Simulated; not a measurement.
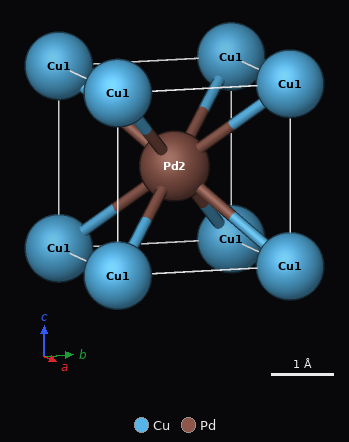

Figure 1. The structure as given in the input (ball-and-stick view of the cell of the calculation, seen slightly off an axis; atoms are numbered from 1 in the order of the input).

**Mending a single-point calculation on CuPd**

System: CuPd (2 atoms in the cell).
Method of run 1: DFT, PBE, all-electron LAPW.

The structure derives from an entry of the Crystallography Open Database. Text and figures count atoms from 1; the logs count them from 0 in places.

## The input, run 1
```yaml
crystal:
  lattice:
    - [2.9731711243, 0.0, 0.0]
    - [0.0, 2.9731711243, 0.0]
    - [0.0, 0.0, 3.01788]
  atoms:
    - { symbol: Cu, position: [0.0, 0.0, 0.0] }
    - { symbol: Pd, position: [0.5, 0.5, 0.5] }
kpoints:
  mp_grid: { grid: [14, 14, 14] }
scf:
  occupations: { method: fermi_dirac, width: 0.3 }
  n_extra_bands: 0
  max_iter: 75
hamiltonian:
  xc: pbe
  pseudopotentials: { kind: all_electron, lapw: { basis_error: 0.00025 } }
output:
  forces: true
  stress: true
  eigenvalues: true
```

Launched with:
```bash
dft run input.yaml --threads 1 --pin off --max-ram 2048MiB --backend cpu --events-out ev --progress --plain --runs-dir out
```

Hardware: 1 thread of Arm Neoverse V1, 24 GiB of memory available, shared host.

## Output (run 1)
```
Error: inconsistent input (scf.n_extra_bands, scf.occupations.method): n_bands = 24 leaves no empty band above the 24 bands per channel that the deck's 47 electrons occupy, and the occupations search for the Fermi level (a smearing at a finite width, or tetrahedra): a level found among occupied bands alone can fill a metal as an insulator; raise scf.n_extra_bands until at least 25 bands are solved (omitted, it auto-derives to 30) (see scf.n_extra_bands in the input reference)
```

What went wrong, and how is the input to be mended?

This input holds a deliberate fault: too few bands (`scf.n_extra_bands` and `scf.occupations`). Smearing needs empty bands above the Fermi level. The program refused the input: “inconsistent input (scf.n_extra_bands, scf.occupations.method): n_bands = 24 leaves no empty band above the 24 bands per channel that the deck's 47 electrons occupy, and the occupations search for the Fermi level (a smearing at a finite width, or tetrahedra): a level found among occupied bands alone can fill a metal as an insulator …”

A run of the same system that converges differs from this input as follows (lines with − go, lines with + come):
```diff
-  occupations: { method: fermi_dirac, width: 0.3 }
-  n_extra_bands: 0
-  max_iter: 75
+  occupations: { method: fermi_dirac, width: 0.05 }
```

## Output, shortened to warnings, some set-up lines, iterations and results (run 2)
```
Basis set: ecut = 340.7905136466584 eV, 389 PW (Γ), exchange–correlation at level 2
Symmetry: 16 space group operations
k-points: 288 of 2744
Initial density: superposition of atomic densities (chi_scale 0.1, normalization cell, long waves kept (reshape's long-wave potential 0.00 eV rms))
[...]
SCF iter   1: F=—  HF=-182343.003870 eV  |F-HF|=—  |Δ(HF+E_count)|=         —  Δρ=7.04e-2  dr2=1.33e0  ethr=2.84e-3  ⟨swp⟩=2.0  Hψ=54853  notcnv=0
SCF iter   2: F=—  HF=-182342.016831 eV  |F-HF|=—  |Δ(HF+E_count)|=   9.87e-1  Δρ=1.31e-2  dr2=2.86e-2  ethr=6.07e-5  ⟨swp⟩=2.1  Hψ=41827  notcnv=0  defer=1
SCF iter   3: F=—  HF=-182341.235069 eV  |F-HF|=—  |Δ(HF+E_count)|=   7.82e-1  Δρ=1.48e-2  dr2=4.46e-2  ethr=6.07e-5  ⟨swp⟩=3.0  Hψ=28200  notcnv=0
SCF iter   4: F=—  HF=-182341.255204 eV  |F-HF|=—  |Δ(HF+E_count)|=         —  Δρ=1.83e-2  dr2=1.44e-1  ethr=6.07e-5  ⟨swp⟩=2.1  Hψ=24715  notcnv=0  defer=1
SCF iter   5: F=—  HF=-182341.200060 eV  |F-HF|=—  |Δ(HF+E_count)|=   5.51e-2  Δρ=6.18e-3  dr2=1.53e-2  ethr=6.07e-5  ⟨swp⟩=2.0  Hψ=22969  notcnv=0
SCF iter   6: F=—  HF=-182341.201337 eV  |F-HF|=—  |Δ(HF+E_count)|=   1.28e-3  Δρ=1.63e-3  dr2=1.12e-3  ethr=3.25e-5  ⟨swp⟩=2.0  Hψ=23234  notcnv=0
SCF iter   7: F=—  HF=-182341.201137 eV  |F-HF|=—  |Δ(HF+E_count)|=   2.00e-4  Δρ=8.70e-4  dr2=1.50e-4  ethr=2.37e-6  ⟨swp⟩=2.0  Hψ=23728  notcnv=0
SCF iter   8: F=—  HF=-182341.200999 eV  |F-HF|=—  |Δ(HF+E_count)|=   1.38e-4  Δρ=1.65e-4  dr2=4.56e-6  ethr=3.20e-7  ⟨swp⟩=2.0  Hψ=23729  notcnv=0
SCF iter   9: F=—  HF=-182341.201001 eV  |F-HF|=—  |Δ(HF+E_count)|=   1.88e-6  Δρ=8.31e-5  dr2=3.28e-6  ethr=9.70e-9  ⟨swp⟩=2.0  Hψ=23730  notcnv=0
SCF iter  10: F=—  HF=-182341.201000 eV  |F-HF|=—  |Δ(HF+E_count)|=   5.11e-7  Δρ=3.65e-5  dr2=6.55e-7  ethr=6.98e-9  ⟨swp⟩=2.0  Hψ=23729  notcnv=0
SCF iter  11: F=-182341.201000 eV  HF=-182341.201000 eV  |F-HF|=8.36e-8  |Δ(HF+E_count)|=   1.53e-7  Δρ=8.68e-6  dr2=2.87e-8  ethr=1.39e-9  ⟨swp⟩=2.0  Hψ=23729  notcnv=0
SCF 1 converged in 11 iterations: F = -182341.201000 eV  dr2 = 2.87e-8
SCF converged after 11 iterations
Free energy (F): -182341.201000 eV
Harris-Foulkes:  -182341.201000 eV  (|F-HF|=8.36e-8)
Internal energy: -182341.188564 eV  (E = F + TS)
E sigma→0 (E₀):  -182341.194782 eV
Entropy (-TS):   -0.012436 eV (-6.218 meV/atom)
Fermi energy:    18.833103 eV
--- Per-component energies (eV) ---
  E_band       = -3505.674988
  E_kinetic    = 189106.704565
  E_xc         = -5764.107318
  E_electrostatic = -365683.785811  (all electrons and nuclei)
  E_smearing   = -0.012436  (= −TS)
  E_closure    = 0.000000  (closes the sum)
  E_atoms      = -182333.494541  (free atoms, spherical and without spin; not in F)
  Σ components = -182341.201000   (vs F -182341.201000, Δ=0.00e0)
  Basis errors (estimates in eV, not in F): energy 6.4e-5 per atom: plane waves 5.6e-5 (2.9e-5 summed), levels above the bands 6.7e-85, relativity 7.4e-9, radial functions 8.1e-6, core shells 2.5e-7; eigenvalues (radial functions only) 3.1e-7; not estimated: angular momenta, meshes, grids; target …
--- Forces (eV/Å), atoms counted from 1 ---
  atom   1  Cu     0.00000000     0.00000000     0.00000000
  atom   2  Pd    -0.00000000     0.00000000     0.00000000
  max |Σ_I F_I| component: 9.96e-30 eV/Å
--- Stress (GPa, compression-positive) ---
        4.503164      -0.000000      -0.000000
       -0.000000       4.503164      -0.000000
       -0.000000      -0.000000       4.027521
  P = ⅓ Tr σ = 4.3446 GPa (43.446 kbar)
```

## The two runs side by side

| quantity | run 1 | run 2 |
| --- | --- | --- |
| outcome | refused | converged |
| free energy per atom (eV) | – | −91170.6005 |
| pressure (GPa) | – | 4.34 |
| volume per atom (Å³) | – | 13.34 |
| largest force (eV/Å) | – | 0.000 |
| SCF iterations | – | 11 |
| irreducible k-points | – | 288 |
| plane waves at Γ | – | 389 |
